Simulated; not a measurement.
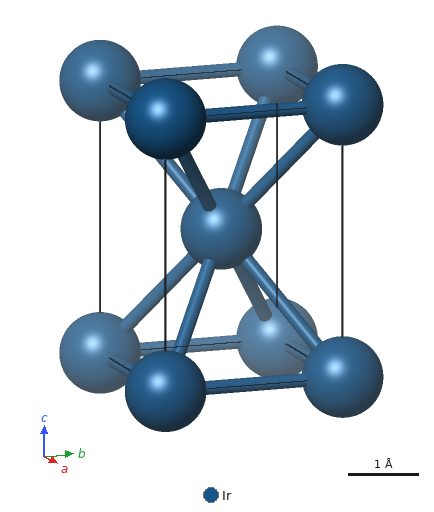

This ball-and-stick model is shown slightly off an axis. The edges of the conventional unit cell are marked.

Pairs joined by sticks: Ir–Ir up to 3.04 Å (cut-off distances).

Give the number of atoms in the outlined cell.

Answer. 2 (iridium), counting shared atoms by their share.

What are the crystal system and the lattice centring?

Answer. Body-centred tetragonal.

What space-group symmetry does the structure have?

Answer. I4/mmm (No. 139), with Ir on 2a.

The structure was taken from a structure as deposited in the Crystallography Open Database. The cell was then strained or its atoms displaced on purpose. A calculation with the program used it as input.

At this level of theory the cell isn't at rest (stretched, at -21 GPa), so its distances can differ from those at equilibrium, the more so the softer the solid.

Run time: the LDA single point behind this needed 0.36 s of wall time on one thread of AMD EPYC 9R45 (Zen 5), with a peak memory of 0.33 GiB. The host was shared with other jobs. The program was a development build.
